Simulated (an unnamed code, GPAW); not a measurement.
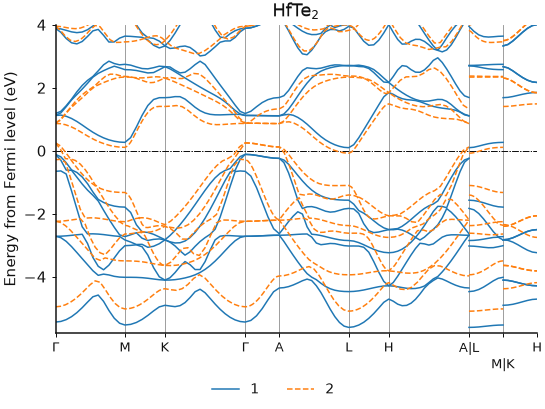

Band structures of CdI2-type HfTe₂, space group P-3m1 (No. 164), 3 atoms in the cell (a = 3.992 Å, c = 7.032 Å (hexagonal axes)), by two methods on the same cell. Each is counted from its own Fermi level.

> Which curve is which? The methods: RPBE (unnamed code), r2SCAN+U (2 eV) (GPAW).

1 is r2SCAN+U (2 eV) (GPAW); 2 is RPBE (unnamed code). r2SCAN+U (2 eV) (GPAW) gives a gap of 0.21 eV along the path and RPBE (unnamed code) gives a metal.

Settings. r2SCAN+U (2 eV) (GPAW): Hf d U = 2 eV, GPAW PAW data sets (gpaw-data 1.2.1), no spin polarisation, no spin-orbit coupling, 6×6×3 k mesh, 600 eV cutoff, Fermi-Dirac smearing of 0.05 eV (GPAW 26.7.0). RPBE (unnamed code): unnamed-code PAW, no spin polarisation, no spin-orbit coupling, 8×8×4 k mesh, 420 eV cutoff, Fermi-Dirac smearing of 0.05 eV (unnamed code).

The two runs differ in program as well. The PAW data sets were made with another functional. The cell is a database's computed one. Spin-orbit coupling is left out, which matters for Hf and Te.

Wall time with 3 atoms in the input: RPBE band structure in the unnamed code, 14 s on 2 threads of Intel Xeon at 2.5 GHz (Skylake/Cascade Lake). Time covers all that its run computed. The hosts were shared, and the unnamed code was a development build.
